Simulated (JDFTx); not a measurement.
BaF₂: band-structure run

- system: BaF₂ (Fm-3m, 3 atoms in the cell)
- method: Kohn-Sham DFT of a periodic cell, LDA, PseudoDojo-SR-LDA-0.4.1-standard, no spin polarisation (JDFTx 1.7.0 (patched build))

The structure derives from an entry of the Crystallography Open Database.

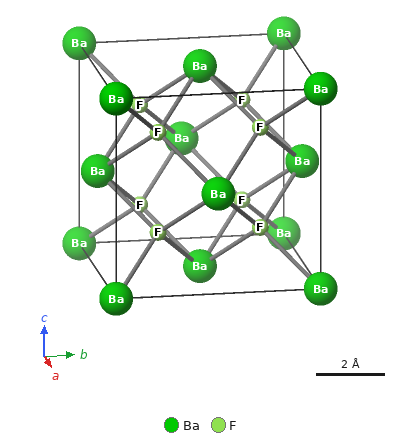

Figure 1. The structure (ball-and-stick view of the cell 4 times as large as that of the calculation, set on its symmetry axes, seen slightly off an axis).

**Input file**
```
lattice Face-Centered Cubic 11.7164909453
coords-type Lattice
ion Ba     0.0000000000     0.0000000000     0.0000000000 1
ion F      0.7500000000     0.7500000000     0.7500000000 1
ion F      0.2500000000     0.2500000000     0.2500000000 1

ion-species pseudo/Ba.upf
ion-species pseudo/F.upf
elec-cutoff 42 336
elec-ex-corr lda-PW
elec-smearing Fermi 0.0018374661
elec-n-bands 18
electronic-minimize nIterations 30 energyDiffThreshold 1e-06
davidson-band-ratio 1.3
forces-output-coords Cartesian
include path.kpoints
symmetries none
fix-electron-density run.$VAR

dump-name bands.$VAR
dump End Ecomponents EigStats BandEigs Kpoints Forces
```

**File path.kpoints**
```
kpoint +0.0000000000 +0.0000000000 +0.0000000000 0.020000000000
kpoint +0.0714285714 +0.0000000000 +0.0714285714 0.020000000000
kpoint +0.1428571429 +0.0000000000 +0.1428571429 0.020000000000
kpoint +0.2142857143 +0.0000000000 +0.2142857143 0.020000000000
kpoint +0.2857142857 +0.0000000000 +0.2857142857 0.020000000000
kpoint +0.3571428571 +0.0000000000 +0.3571428571 0.020000000000
kpoint +0.4285714286 +0.0000000000 +0.4285714286 0.020000000000
kpoint +0.5000000000 +0.0000000000 +0.5000000000 0.020000000000
kpoint +0.5000000000 +0.0833333333 +0.5833333333 0.020000000000
kpoint +0.5000000000 +0.1666666667 +0.6666666667 0.020000000000
kpoint +0.5000000000 +0.2500000000 +0.7500000000 0.020000000000
kpoint +0.4375000000 +0.3125000000 +0.7500000000 0.020000000000
kpoint +0.3750000000 +0.3750000000 +0.7500000000 0.020000000000
kpoint +0.3281250000 +0.3281250000 +0.6562500000 0.020000000000
kpoint +0.2812500000 +0.2812500000 +0.5625000000 0.020000000000
kpoint +0.2343750000 +0.2343750000 +0.4687500000 0.020000000000
kpoint +0.1875000000 +0.1875000000 +0.3750000000 0.020000000000
kpoint +0.1406250000 +0.1406250000 +0.2812500000 0.020000000000
kpoint +0.0937500000 +0.0937500000 +0.1875000000 0.020000000000
kpoint +0.0468750000 +0.0468750000 +0.0937500000 0.020000000000
kpoint +0.0000000000 +0.0000000000 +0.0000000000 0.020000000000
kpoint +0.0833333333 +0.0833333333 +0.0833333333 0.020000000000
kpoint +0.1666666667 +0.1666666667 +0.1666666667 0.020000000000
kpoint +0.2500000000 +0.2500000000 +0.2500000000 0.020000000000
kpoint +0.3333333333 +0.3333333333 +0.3333333333 0.020000000000
kpoint +0.4166666667 +0.4166666667 +0.4166666667 0.020000000000
kpoint +0.5000000000 +0.5000000000 +0.5000000000 0.020000000000
kpoint +0.5250000000 +0.4500000000 +0.5250000000 0.020000000000
kpoint +0.5500000000 +0.4000000000 +0.5500000000 0.020000000000
kpoint +0.5750000000 +0.3500000000 +0.5750000000 0.020000000000
kpoint +0.6000000000 +0.3000000000 +0.6000000000 0.020000000000
kpoint +0.6250000000 +0.2500000000 +0.6250000000 0.020000000000
kpoint +0.5625000000 +0.2500000000 +0.6875000000 0.020000000000
kpoint +0.5000000000 +0.2500000000 +0.7500000000 0.020000000000
kpoint +0.5000000000 +0.2916666667 +0.7083333333 0.020000000000
kpoint +0.5000000000 +0.3333333333 +0.6666666667 0.020000000000
kpoint +0.5000000000 +0.3750000000 +0.6250000000 0.020000000000
kpoint +0.5000000000 +0.4166666667 +0.5833333333 0.020000000000
kpoint +0.5000000000 +0.4583333333 +0.5416666667 0.020000000000
kpoint +0.5000000000 +0.5000000000 +0.5000000000 0.020000000000
kpoint +0.4791666667 +0.4791666667 +0.5416666667 0.020000000000
kpoint +0.4583333333 +0.4583333333 +0.5833333333 0.020000000000
kpoint +0.4375000000 +0.4375000000 +0.6250000000 0.020000000000
kpoint +0.4166666667 +0.4166666667 +0.6666666667 0.020000000000
kpoint +0.3958333333 +0.3958333333 +0.7083333333 0.020000000000
kpoint +0.3750000000 +0.3750000000 +0.7500000000 0.020000000000
kpoint +0.6250000000 +0.2500000000 +0.6250000000 0.020000000000
kpoint +0.5833333333 +0.1666666667 +0.5833333333 0.020000000000
kpoint +0.5416666667 +0.0833333333 +0.5416666667 0.020000000000
kpoint +0.5000000000 +0.0000000000 +0.5000000000 0.020000000000
```

Machine: 1 thread of Intel Xeon @ 2.50GHz (Skylake/Cascade Lake), 16 GiB of memory available, shared host.

Run as:
```bash
jdftx -c 1 -i bands.in -o bands.out
```

**The program's output**
```
*************** JDFTx 1.7.0 (patched build) ***************

Input parsed successfully to the following command list (including defaults):

basis kpoint-dependent
coords-type Lattice
core-overlap-check vector
coulomb-interaction Periodic
davidson-band-ratio 1.3
dump End Forces BandEigs EigStats Ecomponents Kpoints
dump-name bands.$VAR
elec-cutoff 42 336
elec-eigen-algo Davidson
elec-ex-corr lda-PW
elec-n-bands 18 1
elec-smearing Fermi 0.00183747
electronic-minimize  \
	dirUpdateScheme      FletcherReeves \
	linminMethod         DirUpdateRecommended \
	nIterations          30 \
	history              15 \
	knormThreshold       0 \
	maxThreshold         no \
	energyDiffThreshold  1e-06 \
	nEnergyDiff          2 \
	convergeAll          no \
	alphaTstart          1 \
	alphaTmin            1e-10 \
	updateTestStepSize   yes \
	alphaTreduceFactor   0.1 \
	alphaTincreaseFactor 3 \
	nAlphaAdjustMax      3 \
	wolfeEnergy          0.0001 \
	wolfeGradient        0.9 \
	abortOnFailedStep    no \
	fdTest               no
exchange-regularization WignerSeitzTruncated
fix-electron-density run.$VAR
fluid None
fluid-ex-corr lda-TF lda-PZ
fluid-gummel-loop 10 1.000000e-05
fluid-minimize  \
	dirUpdateScheme      PolakRibiere \
	linminMethod         DirUpdateRecommended \
	nIterations          100 \
	history              15 \
	knormThreshold       0 \
	maxThreshold         no \
	energyDiffThreshold  0 \
	nEnergyDiff          2 \
	convergeAll          no \
	alphaTstart          1 \
	alphaTmin            1e-10 \
	updateTestStepSize   yes \
	alphaTreduceFactor   0.1 \
	alphaTincreaseFactor 3 \
	nAlphaAdjustMax      3 \
	wolfeEnergy          0.0001 \
	wolfeGradient        0.9 \
	abortOnFailedStep    no \
	fdTest               no
fluid-solvent H2O 55.338 ScalarEOS \
	epsBulk 78.4 \
	pMol 0.92466 \
	epsInf 1.77 \
	Pvap 1.06736e-10 \
	sigmaBulk 4.62e-05 \
	Rvdw 2.61727 \
	Res 1.42 \
	tauNuc 343133 \
	poleEl 15 7 1
forces-output-coords Cartesian
ion Ba   0.000000000000000   0.000000000000000   0.000000000000000 1
ion F   0.750000000000000   0.750000000000000   0.750000000000000 1
ion F   0.250000000000000   0.250000000000000   0.250000000000000 1
ion-species pseudo/Ba.upf
ion-species pseudo/F.upf
ion-width 0
ionic-minimize  \
	dirUpdateScheme      L-BFGS \
	linminMethod         DirUpdateRecommended \
	nIterations          0 \
	history              15 \
	knormThreshold       0.0001 \
	maxThreshold         no \
	energyDiffThreshold  1e-06 \
	nEnergyDiff          2 \
	convergeAll          no \
	alphaTstart          1 \
	alphaTmin            1e-10 \
	updateTestStepSize   yes \
	alphaTreduceFactor   0.1 \
	alphaTincreaseFactor 3 \
	nAlphaAdjustMax      3 \
	wolfeEnergy          0.0001 \
	wolfeGradient        0.9 \
	abortOnFailedStep    no \
	fdTest               no
kpoint   0.000000000000   0.000000000000   0.000000000000  0.02000000000000
kpoint   0.071428571400   0.000000000000   0.071428571400  0.02000000000000
kpoint   0.142857142900   0.000000000000   0.142857142900  0.02000000000000
kpoint   0.214285714300   0.000000000000   0.214285714300  0.02000000000000
kpoint   0.285714285700   0.000000000000   0.285714285700  0.02000000000000
kpoint   0.357142857100   0.000000000000   0.357142857100  0.02000000000000
kpoint   0.428571428600   0.000000000000   0.428571428600  0.02000000000000
kpoint   0.500000000000   0.000000000000   0.500000000000  0.02000000000000
kpoint   0.500000000000   0.083333333300   0.583333333300  0.02000000000000
kpoint   0.500000000000   0.166666666700   0.666666666700  0.02000000000000
kpoint   0.500000000000   0.250000000000   0.750000000000  0.02000000000000
kpoint   0.437500000000   0.312500000000   0.750000000000  0.02000000000000
kpoint   0.375000000000   0.375000000000   0.750000000000  0.02000000000000
kpoint   0.328125000000   0.328125000000   0.656250000000  0.02000000000000
kpoint   0.281250000000   0.281250000000   0.562500000000  0.02000000000000
kpoint   0.234375000000   0.234375000000   0.468750000000  0.02000000000000
kpoint   0.187500000000   0.187500000000   0.375000000000  0.02000000000000
kpoint   0.140625000000   0.140625000000   0.281250000000  0.02000000000000
kpoint   0.093750000000   0.093750000000   0.187500000000  0.02000000000000
kpoint   0.046875000000   0.046875000000   0.093750000000  0.02000000000000
kpoint   0.000000000000   0.000000000000   0.000000000000  0.02000000000000
kpoint   0.083333333300   0.083333333300   0.083333333300  0.02000000000000
kpoint   0.166666666700   0.166666666700   0.166666666700  0.02000000000000
kpoint   0.250000000000   0.250000000000   0.250000000000  0.02000000000000
kpoint   0.333333333300   0.333333333300   0.333333333300  0.02000000000000
kpoint   0.416666666700   0.416666666700   0.416666666700  0.02000000000000
kpoint   0.500000000000   0.500000000000   0.500000000000  0.02000000000000
kpoint   0.525000000000   0.450000000000   0.525000000000  0.02000000000000
kpoint   0.550000000000   0.400000000000   0.550000000000  0.02000000000000
kpoint   0.575000000000   0.350000000000   0.575000000000  0.02000000000000
kpoint   0.600000000000   0.300000000000   0.600000000000  0.02000000000000
kpoint   0.625000000000   0.250000000000   0.625000000000  0.02000000000000
kpoint   0.562500000000   0.250000000000   0.687500000000  0.02000000000000
kpoint   0.500000000000   0.250000000000   0.750000000000  0.02000000000000
kpoint   0.500000000000   0.291666666700   0.708333333300  0.02000000000000
kpoint   0.500000000000   0.333333333300   0.666666666700  0.02000000000000
kpoint   0.500000000000   0.375000000000   0.625000000000  0.02000000000000
kpoint   0.500000000000   0.416666666700   0.583333333300  0.02000000000000
kpoint   0.500000000000   0.458333333300   0.541666666700  0.02000000000000
kpoint   0.500000000000   0.500000000000   0.500000000000  0.02000000000000
kpoint   0.479166666700   0.479166666700   0.541666666700  0.02000000000000
kpoint   0.458333333300   0.458333333300   0.583333333300  0.02000000000000
kpoint   0.437500000000   0.437500000000   0.625000000000  0.02000000000000
kpoint   0.416666666700   0.416666666700   0.666666666700  0.02000000000000
kpoint   0.395833333300   0.395833333300   0.708333333300  0.02000000000000
kpoint   0.375000000000   0.375000000000   0.750000000000  0.02000000000000
kpoint   0.625000000000   0.250000000000   0.625000000000  0.02000000000000
kpoint   0.583333333300   0.166666666700   0.583333333300  0.02000000000000
kpoint   0.541666666700   0.083333333300   0.541666666700  0.02000000000000
kpoint   0.500000000000   0.000000000000   0.500000000000  0.02000000000000
kpoint-folding 1 1 1
latt-move-scale 1 1 1
latt-scale 1 1 1
lattice Face-Centered Cubic 11.7165
lattice-minimize  \
	dirUpdateScheme      L-BFGS \
	linminMethod         DirUpdateRecommended \
	nIterations          0 \
	history              15 \
	knormThreshold       0 \
	maxThreshold         no \
	energyDiffThreshold  1e-06 \
	nEnergyDiff          2 \
	convergeAll          no \
	alphaTstart          1 \
	alphaTmin            1e-10 \
	updateTestStepSize   yes \
	alphaTreduceFactor   0.1 \
	alphaTincreaseFactor 3 \
	nAlphaAdjustMax      3 \
	wolfeEnergy          0.0001 \
	wolfeGradient        0.9 \
	abortOnFailedStep    no \
	fdTest               no
lcao-params -1 1e-06 0.00183747
pcm-variant GLSSA13
perturb-minimize  \
	nIterations            0 \
	algorithm              MINRES \
	residualTol            0.0001 \
	residualDiffThreshold  0.0001 \
	CGBypass               no \
	recomputeResidual      no
spintype no-spin
subspace-rotation-factor 1 yes
symmetries none
symmetry-threshold 0.0001

Applied RMS atom displacement 0 bohrs to make symmetries exact.

---------- Initializing the Grid ----------
R =
[            0      5.85825      5.85825  ]
[      5.85825            0      5.85825  ]
[      5.85825      5.85825            0  ]
unit cell volume = 402.099
G =
[  -0.536269   0.536269   0.536269  ]
[   0.536269  -0.536269   0.536269  ]
[   0.536269   0.536269  -0.536269  ]
Minimum fftbox size, Smin = [  72  72  72  ]
Chosen fftbox size, S = [  72  72  72  ]

---------- Initializing tighter grid for wavefunction operations ----------
R =
[            0      5.85825      5.85825  ]
[      5.85825            0      5.85825  ]
[      5.85825      5.85825            0  ]
unit cell volume = 402.099
G =
[  -0.536269   0.536269   0.536269  ]
[   0.536269  -0.536269   0.536269  ]
[   0.536269   0.536269  -0.536269  ]
Minimum fftbox size, Smin = [  52  52  52  ]
Chosen fftbox size, S = [  54  54  54  ]

---------- Exchange Correlation functional ----------
Initalized Slater LDA exchange.
Initalized Perdew-Wang LDA correlation.

---------- Setting up pseudopotentials ----------
Width of ionic core gaussian charges (only for fluid interactions / plotting) set to 0

Reading pseudopotential file 'pseudo/Ba.upf':
  'Ba' pseudopotential, 'SLA  PW   NOGX NOGC' functional
  Generated using ONCVPSP code by D. R. Hamann
  10 valence electrons, 3 orbitals, 6 projectors, 1001 radial grid points, with lMax = 2
    5S    l: 0   occupation:  2.0   eigenvalue: -1.242308
    5P    l: 1   occupation:  6.0   eigenvalue: -0.691075
    6S    l: 0   occupation:  2.0   eigenvalue: -0.123018
  Core radius for overlap checks: 2.08 bohrs.

Reading pseudopotential file 'pseudo/F.upf':
  'F' pseudopotential, 'SLA  PW   NOGX NOGC' functional
  Generated using ONCVPSP code by D. R. Hamann
  7 valence electrons, 2 orbitals, 5 projectors, 824 radial grid points, with lMax = 2
    2S    l: 0   occupation:  2.0   eigenvalue: -1.089583
    2P    l: 1   occupation:  5.0   eigenvalue: -0.415093
  Core radius for overlap checks: 1.56 bohrs.

Initialized 2 species with 3 total atoms.

Folded 50 k-points by 1x1x1 to 50 k-points.

---------- Setting up k-points, bands, fillings ----------
No reducable k-points.
Computing the number of bands and number of electrons
Calculating initial fillings.
nElectrons:  24.000000   nBands: 18   nStates: 50

----- Setting up reduced wavefunction bases (one per k-point) -----
average nbasis = 5220.840 , ideal nbasis = 5227.579

---------- Setting up ewald sum ----------
Optimum gaussian width for ewald sums = 2.486850 bohr.
Real space sum over 1331 unit cells with max indices [  5  5  5  ]
Reciprocal space sum over 3375 terms with max indices [  7  7  7  ]

---------- Allocating electronic variables ----------
Reading n from file 'run.n' ... done
Initializing wave functions:  linear combination of atomic orbitals
Note: number of bands (18) exceeds available atomic orbitals (13)

----------- Band structure minimization -------------
Minimization will be done independently for each quantum number.

---- Minimization of quantum number:     0  [ +0.0000000 +0.0000000 +0.0000000 ]  0.040000000 ----
BandDavidson: Iter:   0  Eband: +0.086030803507691
BandDavidson: Iter:   1  Eband: +0.043342883620369  dEband: -4.268792e-02
BandDavidson: Iter:   2  Eband: +0.031859325207424  dEband: -1.148356e-02
BandDavidson: Iter:   3  Eband: +0.031065773481596  dEband: -7.935517e-04
[... 638 lines of inner loops ...]
BandDavidson: Iter:   8  Eband: +0.038922708282914  dEband: -1.515416e-06
BandDavidson: Iter:   9  Eband: +0.038922282408513  dEband: -4.258744e-07
BandDavidson: Converged (dEband<1.000000e-06)
	FillingsUpdate:  mu: +0.290604539  nElectrons: 24.000000

Dumping 'bands.eigStats' ...
	eMin: -0.741383 at state 20 ( [ +0.000000 +0.000000 +0.000000 ] spin 0 )
	HOMO: +0.102574 at state 15 ( [ +0.234375 +0.234375 +0.468750 ] spin 0 )
	mu  : +0.290605
	LUMO: +0.338854 at state 20 ( [ +0.000000 +0.000000 +0.000000 ] spin 0 )
	eMax: +0.631102 at state 33 ( [ +0.500000 +0.250000 -0.250000 ] spin 0 )
	HOMO-LUMO gap: +0.236279
	Optical gap  : +0.239795 at state 0 ( [ +0.000000 +0.000000 +0.000000 ] spin 0 )
Done!
```

**Key numbers**

- outcome: converged
- space group (tolerance 0.01 Å): Fm-3m (225)
- electrons treated: 24
- gap on the band path: 6.43 eV
- wall time: 65 s
- peak memory: 0.15 GiB
